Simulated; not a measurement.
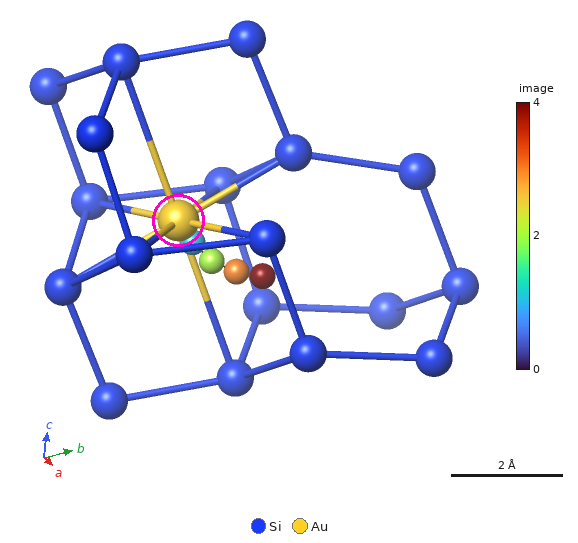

A nudged-elastic-band calculation for a defect cell of composition Si₁₆Au (cell charge +1) (17 atoms in the cell). Images are numbered from 0 (start) to 4 (end). The start is drawn whole; smaller spheres mark the moving atoms (Au) in the later images, joined by lines and coloured by the number of the image. The picture is a ball-and-stick view of the atoms within 4.6 Å of the middle of the path, seen slightly off an axis. The moving atom is ringed, with any periodic copies. Bonds to atoms that aren't drawn are left out.

Level of theory: DFT PBEsol, scalar-relativistic, plane waves, PAW.

Input
```yaml
crystal:
  lattice:
    - [0.0, 5.4338342766, -5.4338342766]
    - [5.4338342766, 5.4338342766, 0.0]
    - [5.4338342766, 0.0, -5.4338342766]
  atoms:
    - { symbol: Si, position: [0.145781596, 0.1275009304, 0.1312870614] }
    - { symbol: Si, position: [0.1456533907, 0.5952632906, 0.131302328] }
    - { symbol: Si, position: [0.5801050119, 0.1400615054, 0.139713174] }
    - { symbol: Si, position: [0.6599990253, 0.6392220237, 0.0614434441] }
    - { symbol: Si, position: [0.1041402361, 0.1057569785, 0.684281183] }
    - { symbol: Si, position: [0.1430527764, 0.6244611641, 0.6079345718] }
    - { symbol: Si, position: [0.6231587453, 0.140624603, 0.6149420188] }
    - { symbol: Si, position: [0.6231132008, 0.6211700084, 0.6148976599] }
    - { symbol: Si, position: [0.2941875853, 0.7349571887, 0.2355885149] }
    - { symbol: Si, position: [0.2142768998, 0.2358283463, 0.3138948669] }
    - { symbol: Si, position: [0.7290941244, 0.7474116825, 0.2436421174] }
    - { symbol: Si, position: [0.7289706401, 0.2797431529, 0.2437129386] }
    - { symbol: Si, position: [0.2518412547, 0.734296677, 0.7599582309] }
    - { symbol: Si, position: [0.2518903446, 0.2538111399, 0.7599296374] }
    - { symbol: Si, position: [0.7705344907, 0.7691316391, 0.6910274431] }
    - { symbol: Si, position: [0.7315571632, 0.2505388359, 0.7672767163] }
    - { symbol: Au, position: [-0.0623902552, -0.0618768123, 0.1860539424] }
total_charge: 1
basis:
  ecutwfc: 420
  xc_grid: 2
kpoints:
  mp_grid: { grid: [3, 3, 3], shift: [0.0, 0.0, 0.0] }
hamiltonian:
  xc: pbesol
scf:
  occupations: { method: gaussian, width: 0.02 }
output:
  forces: true
neb:
  images: 3
  f_tol: 0.05
  max_iterations: 70
  order_check: false
  final_atoms:
    - { symbol: Si, position: [0.1401203086, 0.139713174, 0.1400615054] }
    - { symbol: Si, position: [0.1058216024, 0.684281183, 0.1057569785] }
    - { symbol: Si, position: [0.5954304122, 0.1312870614, 0.1275009304] }
    - { symbol: Si, position: [0.6212746329, 0.6149420188, 0.140624603] }
    - { symbol: Si, position: [0.1277809907, 0.131302328, 0.5952632906] }
    - { symbol: Si, position: [0.1408191309, 0.6148976599, 0.6211700084] }
    - { symbol: Si, position: [0.6393355069, 0.0614434441, 0.6392220237] }
    - { symbol: Si, position: [0.6245514878, 0.6079345718, 0.6244611641] }
    - { symbol: Si, position: [0.2506272846, 0.7672767163, 0.2505388359] }
    - { symbol: Si, position: [0.235999887, 0.3138948669, 0.2358283463] }
    - { symbol: Si, position: [0.7343688781, 0.7599296374, 0.2538111399] }
    - { symbol: Si, position: [0.7475732683, 0.2437129386, 0.2797431529] }
    - { symbol: Si, position: [0.2539038374, 0.7599582309, 0.734296677] }
    - { symbol: Si, position: [0.2798520757, 0.2436421174, 0.7474116825] }
    - { symbol: Si, position: [0.7693064271, 0.6910274431, 0.7691316391] }
    - { symbol: Si, position: [0.735266711, 0.2355885149, 0.7349571887] }
    - { symbol: Au, position: [-0.0617868749, 0.1860539424, -0.0618768123] }
```

Run as
```bash
dft run input.yaml --threads 4 --pin off --max-ram 10240MiB --backend cpu --events-out ev --progress --plain --runs-dir out
```

**What moves, how far, and at what cost in energy?**

The Au atom travels furthest, 1.91 Å from end to end, along [0 1 −1], on a path that bends up to 0.28 Å away from the straight line. At the highest image its nearest neighbour (Si) is 2.43 Å away, against 2.43 Å at the start, and the surrounding atoms stand up to 0.13 Å off the mean of their end positions. The barrier is about 0.295 eV in both directions, with image 2 at the top; the ends have the same energy. The band converged in 5 iterations. The largest component of the band force went from 4.5 to 0.036 eV/Å. The climbing image converged on the top of the path. Its curvatures weren't checked.

Limits of the set-up: the periodic images lie only 7.7 Å apart, so the values are limited by the cell's size; the cell is charged, on a uniform background, and energies carry no finite-size correction.

Cost: 2 min on 4 threads of Arm Neoverse V2, with other jobs on the host, peak memory 1.5 GiB.
